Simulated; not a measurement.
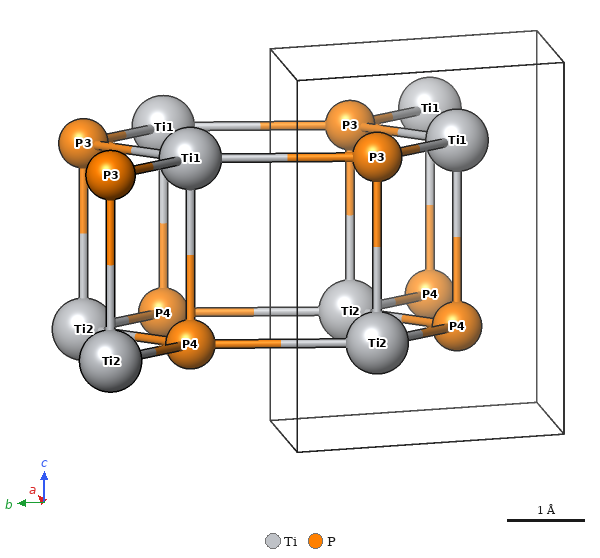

This is a symmetric starting cell of TiP. A ball-and-stick model of the cell of the calculation, repeated 2 × 2 × 1 with one cell outlined, seen from a free direction.

Level of theory: DFT PBEsol, scalar-relativistic, plane waves, PAW. (plane-wave cutoff 420 eV; k-point mesh 12 × 12 × 10; occupations gaussian; smearing width 0.1 eV; no spin polarisation)

Change: The cell is strained by −2.8 % along c and +3.2 % across it (volume +3.6 %), the atoms keeping their fractional coordinates. No relaxation follows. The starting cell wasn't computed here and needn't be at equilibrium, so the pressure needn't be due to the change alone.

The input:
```yaml
crystal:
  lattice:
    - [4.3707924814, 0.0, 0.0]
    - [-2.1853962406, 3.7852173235, 0.0]
    - [0.0, 0.0, 4.7361455329]
  atoms:
    - { symbol: Ti, position: [0.66666667, 0.33333333, 0.75] }
    - { symbol: Ti, position: [0.33333333, 0.66666667, 0.25] }
    - { symbol: P, position: [0.33333333, 0.66666667, 0.75] }
    - { symbol: P, position: [0.66666667, 0.33333333, 0.25] }
basis:
  ecutwfc: 420
kpoints:
  mp_grid: { grid: [12, 12, 10] }
hamiltonian:
  xc: pbesol
scf:
  occupations: { method: gaussian, width: 0.1 }
output:
  forces: true
  stress: true
  eigenvalues: true
```

Run as
```bash
dft run input.yaml --threads 1 --pin off --max-ram 1331MiB --backend cpu --events-out ev --progress --plain --runs-dir out
```

Q: What does the calculation give for the changed structure?

A: The pressure is −5.2 GPa (not all of it need come from the change, since the unchanged cell can be under pressure at this level too). The principal stresses (compression positive) are 3.6 GPa along c and −9.7 GPa across it. All forces vanish by symmetry. Near-neighbour distances before and after: P–Ti 2.441 → 2.368 to 2.523 Å. The space group stays P6_3/mmc (No. 194).

The changed structure in the same view:

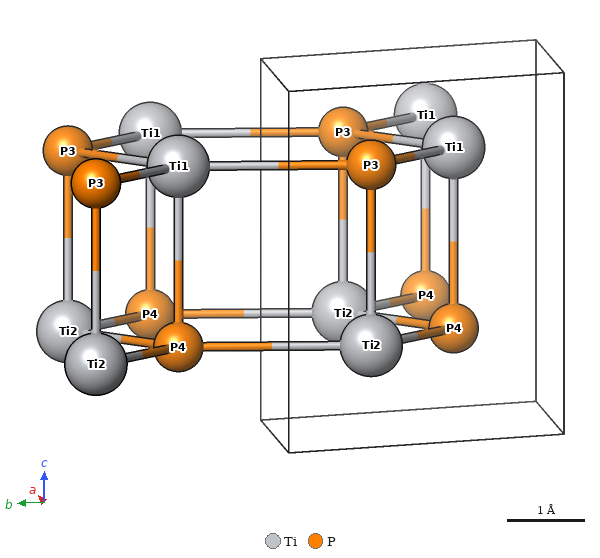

Run time: the PBEsol single point behind this (4 atoms in its input) took 21 s on one thread (processor not recorded). The program was a development build.
